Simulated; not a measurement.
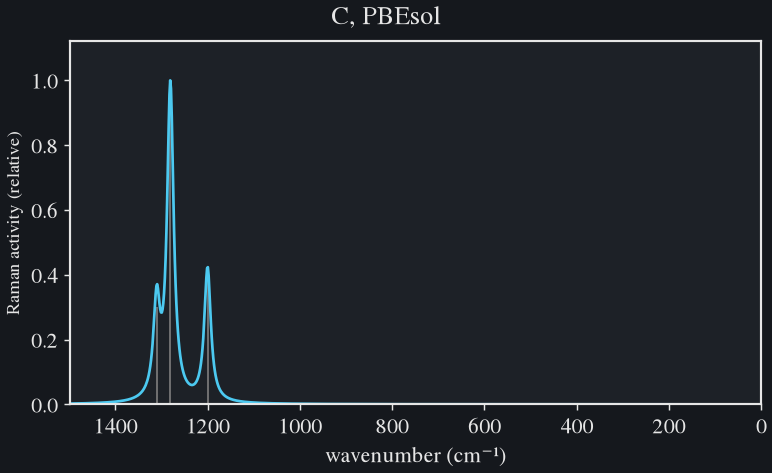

The picture above shows the Raman spectrum of the zone-centre phonons for C, space group P6_3/mmc (No. 194). Lines are broadened by Lorentzians of 17 cm⁻¹ full width; the spectrum is scaled to its strongest line. These are zero-field (TO) frequencies; inactive modes don't show.

Structure:
```
CELL_PARAMETERS angstrom
2.49881 0.00000 0.00000
-1.24941 2.16404 0.00000
0.00000 0.00000 4.16087
ATOMIC_POSITIONS crystal
C 0.33333 0.66667 0.06280
C 0.66667 0.33333 0.56280
C 0.33333 0.66667 0.43720
C 0.66667 0.33333 0.93720
```

Method: static Raman activity and infrared intensity of zone-centre phonons of an insulator with atoms at rest in the given cell, summed over the level, zero field, imaginary frequencies are negative; plane waves with PAW datasets. Level: PBEsol, no spin polarisation.

wave cutoff 420 eV; k mesh 12×12×6; occupations fixed; pressure 0 GPa.

Q: Which are the strongest Raman lines?

A: The strongest Raman line is at 1280.7 cm⁻¹, followed by 1200.0 (42 % of it) and 1310.3 (30 % of it).

Limits of the calculation: response not fully shown to be converged on the k mesh.

The PBEsol phonon run behind this needed 5.1 min of wall time on one thread of Arm Neoverse V2, with a peak memory of 1.4 GiB. The command was `dft run input.yaml --threads 1 --pin off --max-ram 4096MiB --backend cpu --events-out ev --progress --plain --runs-dir out`. The host was shared, and the program was a development build.
